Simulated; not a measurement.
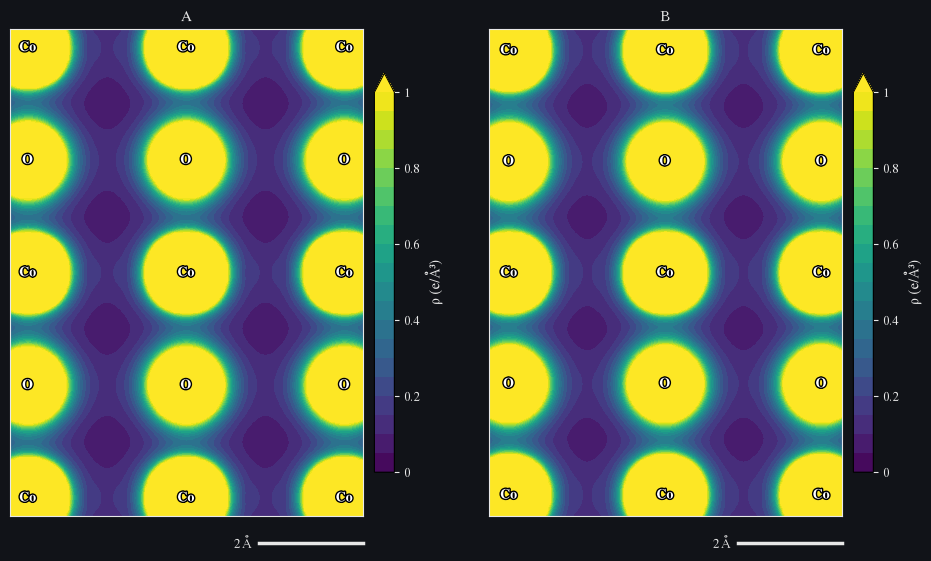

CoO. The valence pseudo-density of two cells that differ in size, on the (110) plane of each (indices in the axes of the calculation cell), at one length scale and on one colour scale: A has 10.2 Å³ an atom and B 9.8.

All numbers below come from DFT, LDA, PAW with the program's default frozen-core files, scalar-relativistic.

The density is the valence pseudo-density of a PAW calculation; it isn't the true density close to the nuclei.

Q: What does the compression do to the bonding and the properties?

A: From the larger cell to the smaller, Co–O goes from 2.17 to 2.15 Å, and the density at its midpoint from 0.39 to 0.41 e/Å³; the pressure goes from −25 to −20 GPa.

Time and hardware: of two timed runs behind this (inputs of 2 atoms), the shorter took 46 s of wall time and the longer 48 s, on one thread of Arm Neoverse V2. The hosts were shared, and the program was a development build.
